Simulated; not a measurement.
Geometry relaxation, with input and output: LiRu32 (part 3 of 3)

The same run, continued: LiRu32 (defect cell, 33 atoms in the cell); DFT PBE, scalar-relativistic, plane waves, PAW, no spin polarisation; cutoff 420 eV, 4×4×4 k-mesh, Gaussian smearing of 0.1 eV. The structure derives from a Materials Project entry. It belongs to a series of runs on one base structure; here: Li interstitial, charge +0, atoms relaxed at the host's cell.

Trajectory as extended XYZ (Å, eV, eV/Å), 5 frames, from step=1 to step=5
```
33
Lattice="-5.4400 -4.7112 -4.2968 5.4400 4.7112 -4.2968 5.4400 -4.7112 4.2968" Properties=species:S:1:pos:R:3:forces:R:3 step=1 energy=-188315.30712
Ru    1.3600   -5.4964    1.0742   -0.0509  -0.0774  -0.0633
Ru    5.4400    1.5704   -3.2226    0.1446  -0.1758   0.1549
Ru    4.0800   -5.4964    1.0742    0.1147  -0.0270  -0.0855
Ru    2.7200   -3.1408    1.0742   -0.0180  -0.0265   0.0227
Ru    1.3600   -0.7852   -3.2226    0.0748  -0.1563  -0.2530
Ru   -4.1111   -5.3845   -3.1866    4.0540  -3.0308   2.4688
Ru    5.4400   -3.1408    1.0742   -0.0492  -0.0923   0.1925
Ru    5.3391   -3.1072   -3.1574    1.5100   2.1673   0.8626
Ru    4.0800   -0.7852   -3.2226   -0.0711   0.2944  -0.0790
Ru   -1.3600   -5.4964   -3.2226    0.0425   0.0130  -0.0078
Ru    2.7200    1.5704   -3.2226   -0.0780  -0.0728  -0.1892
Ru   -2.7200   -3.1408   -3.2226    0.0403   0.1942   0.0489
Ru    1.3600   -5.4964   -3.2226   -0.2054  -0.0324   0.0097
Ru    0.0000   -3.1408   -3.2226   -0.1525   0.0747  -0.0417
Ru    4.0463   -5.5381   -3.2870   -4.1263  -2.3408   4.5478
Ru    2.7200   -3.1408   -3.2226   -0.3247  -0.0370  -0.0236
Ru    8.1600   -1.5704   -1.0742   -0.1728  -0.2461  -0.2355
Ru    6.8000    0.7852   -1.0742   -0.0661   0.0397  -0.0089
Ru    0.1089   -1.5757   -1.0256   -0.8639  -4.3543  -3.6745
Ru    4.0741   -3.9729    3.2562   -3.6091   3.0808  -3.7604
Ru    2.7200   -1.5704   -1.0742    0.1335   0.0385   0.2126
Ru    2.7200   -1.5704   -5.3710    0.0174   0.0652   0.0287
Ru    1.4022    0.7339   -1.0944    1.3918   2.0750  -1.3437
Ru    1.3600    0.7852   -5.3710   -0.1078   0.3099   0.2544
Ru    5.4400   -1.5704   -1.0742    0.1531   0.2173   0.3442
Ru    0.0000   -6.2816   -1.0742    0.0091  -0.0008  -0.0144
Ru    4.0800    0.7852   -1.0742    0.1860   0.0713   0.0798
Ru   -1.3600   -3.9260   -1.0742    0.0727  -0.0241  -0.0059
Ru    2.7200   -6.2816   -1.0742    0.0132   0.0239   0.1095
Ru    1.3600   -3.9260   -1.0742    0.1135  -0.2456   0.0804
Ru    0.0000   -1.5704   -5.3710   -0.1033  -0.0135   0.1690
Ru    4.0800   -3.9260   -1.0742   -0.2784  -0.2614   0.3990
Li   -0.0998   -0.0724    0.0280    2.2063   2.5497  -0.1989
33
Lattice="-5.4400 -4.7112 -4.2968 5.4400 4.7112 -4.2968 5.4400 -4.7112 4.2968" Properties=species:S:1:pos:R:3:forces:R:3 step=2 energy=-188317.68250
Ru    1.3635   -5.4907    1.0819   -0.0732   0.0006  -0.0149
Ru    5.4430    1.5548   -3.2213   -0.0664   0.1744  -0.0352
Ru    4.0771   -5.4938    1.0643   -0.0712  -0.1119   0.2346
Ru    2.7119   -3.1467    1.0686    0.0361   0.1806  -0.1485
Ru    1.3631   -0.7976   -3.2451   -0.0006   0.0215   0.2601
Ru   -4.0096   -5.5469   -3.2015    1.1336  -0.3384   1.2984
Ru    5.4339   -3.1430    1.0851    0.0680   0.1224  -0.0470
Ru    5.4722   -3.0483   -3.1415   -0.3648   0.7395   0.3288
Ru    4.0839   -0.7598   -3.2151    0.0063  -0.3978   0.0176
Ru   -1.3493   -5.5019   -3.2195   -0.2693   0.0222  -0.0945
Ru    2.7167    1.5718   -3.2467    0.1399   0.0873  -0.0430
Ru   -2.7125   -3.1473   -3.2162   -0.1426  -0.0259  -0.1166
Ru    1.3386   -5.4972   -3.2091    0.3887   0.0030  -0.1610
Ru   -0.0164   -3.1531   -3.2384    0.2980  -0.1408   0.0205
Ru    3.9976   -5.5373   -3.1731   -1.9828  -1.1333   1.9457
Ru    2.7236   -3.1355   -3.2123   -0.0386  -0.0231   0.0265
Ru    8.1454   -1.5704   -1.0741    0.1352   0.0860   0.0774
Ru    6.7897    0.7977   -1.0693    0.2210  -0.0988   0.0902
Ru   -0.0111   -1.6614   -1.1391    0.3103  -1.7364  -1.2846
Ru    4.0114   -3.8750    3.2027   -1.4301   0.9226  -1.5597
Ru    2.7038   -1.5621   -1.0715    0.2889  -0.1306  -0.0963
Ru    2.7292   -1.5620   -5.3580   -0.0644  -0.1721   0.1606
Ru    1.4321    0.8107   -1.1472    0.4824   0.4308  -0.1226
Ru    1.3568    0.7851   -5.3695    0.1216   0.0302  -0.0170
Ru    5.4533   -1.5400   -1.0347   -0.2557  -0.1196  -0.2014
Ru    0.0020   -6.2671   -1.0688   -0.0238  -0.1761   0.1010
Ru    4.0936    0.7981   -1.0704   -0.3043  -0.1152   0.0092
Ru   -1.3615   -3.9415   -1.0794    0.0142   0.1875   0.1098
Ru    2.7141   -6.2810   -1.0476   -0.0394  -0.1659  -0.0028
Ru    1.3644   -3.9511   -1.0715   -0.1045   0.3825   0.0025
Ru   -0.0026   -1.5753   -5.3546    0.0082   0.0114  -0.2841
Ru    4.0755   -3.9223   -1.0472    0.0573   0.1376  -0.3329
Li   -0.0937   -0.0834    0.0120    1.5222   1.3458  -0.1210
33
Lattice="-5.4400 -4.7112 -4.2968 5.4400 4.7112 -4.2968 5.4400 -4.7112 4.2968" Properties=species:S:1:pos:R:3:forces:R:3 step=3 energy=-188318.31507
Ru    1.3530   -5.4853    1.0810   -0.0392  -0.0673  -0.0499
Ru    5.4367    1.5702   -3.2253   -0.0095   0.0567   0.0261
Ru    4.0714   -5.5100    1.0712    0.0031  -0.0066   0.0285
Ru    2.7022   -3.1300    1.0304    0.0346   0.0091  -0.0544
Ru    1.3622   -0.7990   -3.2262    0.0038   0.0002   0.0252
Ru   -3.9646   -5.5635   -3.1093   -0.0224   0.0309   0.0797
Ru    5.4375   -3.1346    1.0741    0.0013   0.0487  -0.0193
Ru    5.4373   -2.9948   -3.1027   -0.0016  -0.0327   0.0558
Ru    4.0803   -0.7731   -3.2161    0.0413  -0.0803  -0.0534
Ru   -1.3660   -5.5064   -3.2172   -0.0461   0.0131  -0.0699
Ru    2.7288    1.5796   -3.2648   -0.0323   0.0111  -0.0457
Ru   -2.7290   -3.1515   -3.2172   -0.0620  -0.0208  -0.0150
Ru    1.3601   -5.5059   -3.2196    0.0307   0.0026  -0.0426
Ru   -0.0026   -3.1866   -3.2585   -0.0037   0.0250   0.0207
Ru    3.9544   -5.5656   -3.0995    0.0552   0.0268   0.0282
Ru    2.7213   -3.1525   -3.2164    0.0808  -0.0092  -0.0450
Ru    8.1639   -1.5627   -1.0702    0.0601   0.0168   0.0142
Ru    6.7993    0.7902   -1.0730    0.0365  -0.0013   0.0799
Ru   -0.0004   -1.7249   -1.1896   -0.0107   0.0595  -0.0388
Ru    3.9528   -3.8568    3.1116    0.0508  -0.0529  -0.0657
Ru    2.7122   -1.5626   -1.0727   -0.0671   0.0092   0.0320
Ru    2.7272   -1.5822   -5.3213   -0.0222  -0.0301   0.0554
Ru    1.4764    0.8477   -1.1802   -0.0229  -0.0111  -0.0818
Ru    1.3622    0.7946   -5.3609    0.0014   0.0191  -0.0087
Ru    5.4377   -1.5309   -1.0310   -0.0109  -0.0181  -0.0301
Ru   -0.0030   -6.2848   -1.0632   -0.0008  -0.0633  -0.0301
Ru    4.0727    0.7897   -1.0690   -0.0249  -0.0079   0.0356
Ru   -1.3598   -3.9406   -1.0739    0.0434   0.0548   0.0682
Ru    2.7030   -6.2962   -1.0220    0.0187  -0.0193   0.0516
Ru    1.3539   -3.9439   -1.0739   -0.0558   0.0865   0.0652
Ru   -0.0024   -1.5803   -5.3604   -0.0013  -0.0561  -0.0072
Ru    4.0725   -3.9159   -1.0622   -0.0128   0.0164  -0.0188
Li   -0.0115   -0.0045    0.0001   -0.0154  -0.0099   0.0101
33
Lattice="-5.4400 -4.7112 -4.2968 5.4400 4.7112 -4.2968 5.4400 -4.7112 4.2968" Properties=species:S:1:pos:R:3:forces:R:3 step=4 energy=-188318.32253
Ru    1.3485   -5.4895    1.0761    0.0067   0.0065   0.0000
Ru    5.4366    1.5757   -3.2194   -0.0003  -0.0061  -0.0065
Ru    4.0691   -5.5118    1.0693    0.0159   0.0012   0.0116
Ru    2.7041   -3.1296    1.0268   -0.0112   0.0071   0.0059
Ru    1.3631   -0.8005   -3.2269   -0.0101  -0.0014   0.0043
Ru   -3.9668   -5.5637   -3.0960    0.0031  -0.0072   0.0264
Ru    5.4366   -3.1291    1.0673   -0.0013  -0.0147   0.0075
Ru    5.4368   -2.9972   -3.0955   -0.0025  -0.0062   0.0100
Ru    4.0834   -0.7791   -3.2211    0.0009   0.0109   0.0051
Ru   -1.3700   -5.5041   -3.2228   -0.0048  -0.0084   0.0052
Ru    2.7287    1.5815   -3.2698    0.0085   0.0098   0.0072
Ru   -2.7354   -3.1549   -3.2190    0.0011   0.0064  -0.0023
Ru    1.3630   -5.5043   -3.2224    0.0013  -0.0089   0.0029
Ru   -0.0034   -3.1861   -3.2540   -0.0039  -0.0034  -0.0329
Ru    3.9597   -5.5641   -3.0957   -0.0088  -0.0079   0.0249
Ru    2.7287   -3.1546   -3.2192   -0.0039   0.0063   0.0016
Ru    8.1674   -1.5614   -1.0706    0.0095   0.0006   0.0076
Ru    6.8033    0.7889   -1.0656    0.0001   0.0058  -0.0158
Ru   -0.0041   -1.7182   -1.1936    0.0015   0.0085  -0.0066
Ru    3.9600   -3.8630    3.1030   -0.0051   0.0068  -0.0223
Ru    2.7042   -1.5607   -1.0698    0.0041  -0.0076  -0.0045
Ru    2.7290   -1.5862   -5.3164    0.0029  -0.0045  -0.0005
Ru    1.4730    0.8480   -1.1933    0.0024   0.0093  -0.0209
Ru    1.3637    0.7959   -5.3584   -0.0182  -0.0002  -0.0136
Ru    5.4363   -1.5292   -1.0351    0.0000   0.0021   0.0331
Ru   -0.0035   -6.2910   -1.0694   -0.0023   0.0027   0.0027
Ru    4.0703    0.7889   -1.0669   -0.0105   0.0067   0.0019
Ru   -1.3562   -3.9369   -1.0675   -0.0033  -0.0061  -0.0099
Ru    2.7035   -6.2967   -1.0188   -0.0037  -0.0134  -0.0132
Ru    1.3486   -3.9364   -1.0681    0.0084  -0.0124  -0.0006
Ru   -0.0035   -1.5865   -5.3570   -0.0016   0.0150  -0.0006
Ru    4.0689   -3.9152   -1.0623    0.0218   0.0016  -0.0053
Li   -0.0041   -0.0022    0.0042    0.0030   0.0011  -0.0024
33
Lattice="-5.4400 -4.7112 -4.2968 5.4400 4.7112 -4.2968 5.4400 -4.7112 4.2968" Properties=species:S:1:pos:R:3:forces:R:3 step=5 energy=-188318.32283
Ru    1.3490   -5.4895    1.0762    0.0001  -0.0007  -0.0005
Ru    5.4363    1.5756   -3.2205   -0.0002   0.0002   0.0009
Ru    4.0700   -5.5120    1.0696   -0.0028   0.0003   0.0007
Ru    2.7032   -3.1291    1.0268    0.0011  -0.0006  -0.0010
Ru    1.3628   -0.8008   -3.2271    0.0015   0.0001   0.0004
Ru   -3.9672   -5.5639   -3.0939    0.0011   0.0006  -0.0001
Ru    5.4363   -3.1298    1.0678    0.0004   0.0014   0.0010
Ru    5.4364   -2.9971   -3.0941   -0.0006  -0.0010  -0.0023
Ru    4.0838   -0.7783   -3.2205   -0.0005  -0.0005  -0.0004
Ru   -1.3706   -5.5047   -3.2221   -0.0004   0.0003  -0.0015
Ru    2.7295    1.5821   -3.2700   -0.0001  -0.0007  -0.0005
Ru   -2.7361   -3.1547   -3.2192    0.0010   0.0003   0.0004
Ru    1.3634   -5.5047   -3.2221    0.0004   0.0003  -0.0015
Ru   -0.0036   -3.1861   -3.2565    0.0002  -0.0023  -0.0013
Ru    3.9599   -5.5638   -3.0939   -0.0019  -0.0004   0.0001
Ru    2.7287   -3.1546   -3.2192    0.0003  -0.0001   0.0002
Ru    8.1687   -1.5609   -1.0699   -0.0005  -0.0005   0.0000
Ru    6.8033    0.7891   -1.0670   -0.0001   0.0005   0.0025
Ru   -0.0036   -1.7183   -1.1949   -0.0003   0.0007   0.0021
Ru    3.9599   -3.8629    3.1016   -0.0013   0.0004   0.0000
Ru    2.7040   -1.5609   -1.0699    0.0006  -0.0004  -0.0003
Ru    2.7295   -1.5864   -5.3158    0.0000   0.0001  -0.0002
Ru    1.4728    0.8482   -1.1953    0.0014   0.0009   0.0005
Ru    1.3627    0.7964   -5.3587    0.0026  -0.0002  -0.0011
Ru    5.4364   -1.5294   -1.0325   -0.0007   0.0020   0.0008
Ru   -0.0037   -6.2911   -1.0687    0.0003  -0.0005  -0.0009
Ru    4.0694    0.7892   -1.0669   -0.0005  -0.0002   0.0012
Ru   -1.3562   -3.9372   -1.0687   -0.0001   0.0005   0.0017
Ru    2.7032   -6.2977   -1.0191    0.0009   0.0011   0.0004
Ru    1.3489   -3.9372   -1.0686    0.0002   0.0003   0.0005
Ru   -0.0037   -1.5858   -5.3569    0.0005  -0.0012  -0.0013
Ru    4.0700   -3.9147   -1.0619   -0.0028  -0.0008  -0.0007
Li   -0.0036   -0.0020    0.0039    0.0002  -0.0002   0.0002
```

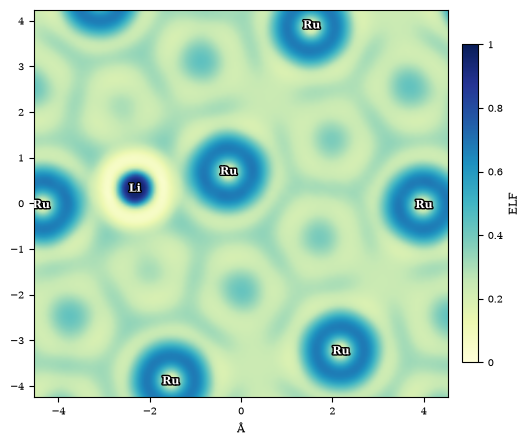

Figure 1. ELF on the (101̄) plane of the calculation cell. Li–Ru (2.08 Å): the ELF is about 0.30 at the midpoint (no shared electron pair). The strong features right at Ru and Li lie inside the PAW spheres (semicore, d or f shells) and say nothing about bonding. The fields are those of the smooth PAW valence density.

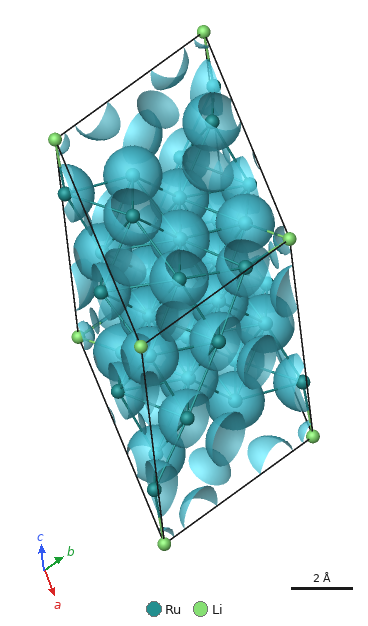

Figure 2. Isosurface of the valence electron density at 0.8 e/Å³ (cyan), seen at an oblique angle. Sticks mark near contacts. The outline is the calculation cell. At this value the density breaks into separate islands; it holds about 75 % of the electrons treated as valence (semicore included). It is pinched off along the Li–Ru (2.08 Å), Ru–Ru (2.53 Å), Ru–Ru (2.59 Å) and Ru–Ru (2.64 Å) contacts. On the grid the lowest density along these lines, outside the cores, is 0.48 e/Å³ (Li–Ru, 2.08 Å), 0.53 e/Å³ (Ru–Ru, 2.53 Å), 0.47 e/Å³ (Ru–Ru, 2.59 Å) and 0.44 e/Å³ (Ru–Ru, 2.64 Å).

Results in brief

- outcome: converged
- electrons treated: 515
- free energy: −188318.3228 eV
- Fermi energy: 23.352 eV
- gap on the k-point mesh: none (metallic)
- final volume: 440.48 Å³
- largest force (length of the vector) at the end: 0.003 eV/Å
- hardware: 4 threads of Intel Xeon @ 2.90GHz (Ice Lake), 192 GiB of memory available, shared host
- wall time: 12 min (CPU time 47 min)
- peak memory: 4.8 GiB
